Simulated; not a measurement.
Read the following structure.

```yaml
crystal:
  lattice:
    - [3.54761, 0.00000, 0.00000]
    - [0.00000, 13.56069, 0.00000]
    - [0.00000, 0.00000, 3.57922]
  atoms:
    - { symbol: Ti, position: [0.50000, 0.60318, 0.75000] }
    - { symbol: Ti, position: [0.00000, 0.89682, 0.25000] }
    - { symbol: Si, position: [0.50000, 0.94085, 0.75000] }
    - { symbol: Si, position: [0.00000, 0.55915, 0.25000] }
    - { symbol: Si, position: [0.00000, 0.75017, 0.75000] }
    - { symbol: Si, position: [0.50000, 0.74983, 0.25000] }
    - { symbol: Ti, position: [0.00000, 0.10318, 0.75000] }
    - { symbol: Ti, position: [0.50000, 0.39682, 0.25000] }
    - { symbol: Si, position: [0.00000, 0.44085, 0.75000] }
    - { symbol: Si, position: [0.50000, 0.05915, 0.25000] }
    - { symbol: Si, position: [0.50000, 0.25017, 0.75000] }
    - { symbol: Si, position: [0.00000, 0.24983, 0.25000] }
```

### Describe what this structure looks like.

The stoichiometry is TiSi2. It is base-centred orthorhombic, space group Cmcm (No. 63). One cell contains 4 Ti, 8 Si, 12 atoms in all. Taking every contact within bonding distance, one finds Ti 10 and Si 8. Not all metal-metal contacts are counted.

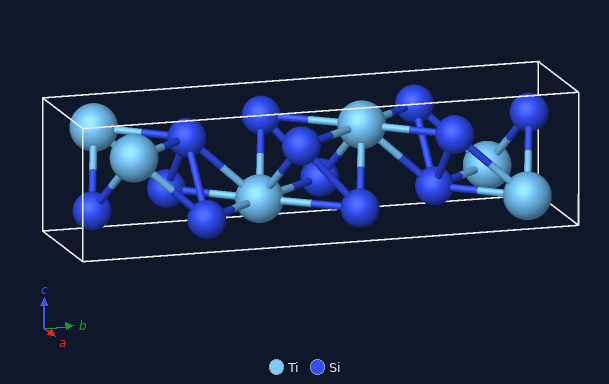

The image is a ball-and-stick drawing of a crystal, viewed slightly off an axis. Lines trace the edges of the conventional unit cell.

Source of the structure: a structure listed in the Materials Project. The final geometry of a relaxation with DFT PBE, scalar-relativistic, plane waves, PAW is shown.

Timing: a run of the PBE cell relaxation behind this (6 atoms in its input) took 2.4 min of wall time on one thread of Arm Neoverse V1. The command was `dft run input.yaml --threads 1 --pin off --max-ram 2560MiB --backend cpu --events-out ev --progress --plain --runs-dir out`. The host was shared, so the time is rough. The program was a development build.
